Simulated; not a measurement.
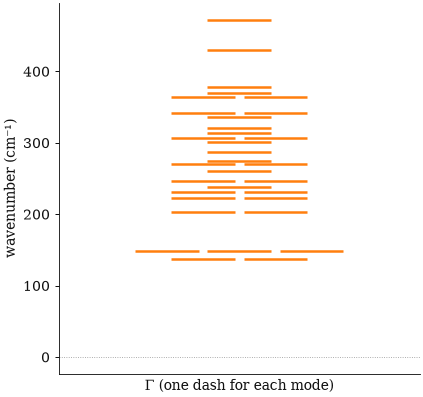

The plot gives the computed zone-centre optical phonon frequencies (the three acoustic modes are left out).

How it was computed, with an electronic-structure code: harmonic phonon frequencies at the zone centre with atoms at rest in the given cell, without the long-range term of polar modes, the three translations left out, imaginary frequencies are negative; plane waves with PAW datasets, Γ-centred k mesh. Level: PBE, no spin polarisation.

**For which of these solids was it computed?**
A. AlGaO₃, R3c (No. 161), 9.4 Å³/atom
B. Al₃FeSi₂, I4cm (No. 108), 14.6 Å³/atom
C. Sr₃SnO, Pm-3m (No. 221), 27.7 Å³/atom

B, Al₃FeSi₂: modes from 137.0 to 472.4 cm⁻¹. The others give: AlGaO₃, modes from 179.6 to 684.3 cm⁻¹; Sr₃SnO, modes from 84.1 to 231.6 cm⁻¹.

For Al₃FeSi₂, limits of the calculation: metal sensitive to the k mesh; no spin polarisation, a magnetic state may lie lower.

For Sr₃SnO, limits of the calculation: metal sensitive to the k mesh.

Time and hardware: 3 timed runs behind this (PBE phonon) needed 2.3 to 12 min of wall time each, on 1 to 4 threads of Intel Xeon 6975P-C (Granite Rapids) or Intel Xeon Platinum 8259CL (Skylake/Cascade Lake). The hosts were shared, and the program was a development build.
